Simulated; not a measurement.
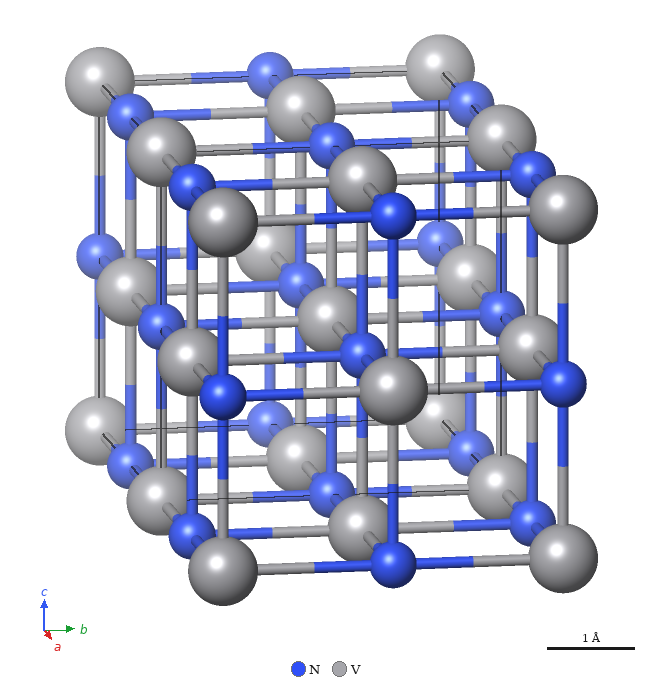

An orthographic ball-and-stick view of the structure, slightly off an axis. A block of 2×1×1 cells is shown, with one drawn cell (a repeat of the simulation cell) in solid outline. Cell: a = 4.004 Å, b = 4.004 Å, c = 4.128 Å, α = 90.00°, β = 90.00°, γ = 90.00°.

Explain the picture.

Formula: VN. Strictly the space group is I4/mmm (No. 139, within 0.01 Å). It is a distorted form of a face-centred cubic structure, space group Fm-3m (No. 225) within 0.25 Å: rock salt (NaCl type). Content of the cell: 4 V, 4 N (Z = 4). Around each N lie six V in an octahedral arrangement at about 2.0 to 2.1 Å. Around each V lie six N in an octahedral arrangement at about 2.0 to 2.1 Å. Not all metal-metal contacts are counted. The bonds build a three-dimensional framework.

Starting structure: a structure as deposited in the Crystallography Open Database. The cell was then strained or its atoms displaced on purpose. An electronic-structure calculation with the program was run on it.

At this level of theory the cell isn't at rest (compressed, at 19 GPa), so its distances can differ from those at equilibrium, the more so the softer the solid.

Cost: the run behind this (2 atoms in its input) took 44 s of wall time on one thread of Intel Xeon Platinum 8488C (Sapphire Rapids), with a peak memory of 0.95 GiB. The command was `dft run input.yaml --threads 1 --pin off --max-ram 3072MiB --backend cpu --events-out ev --progress --plain --runs-dir out`. The host was shared, and the program was a development build.
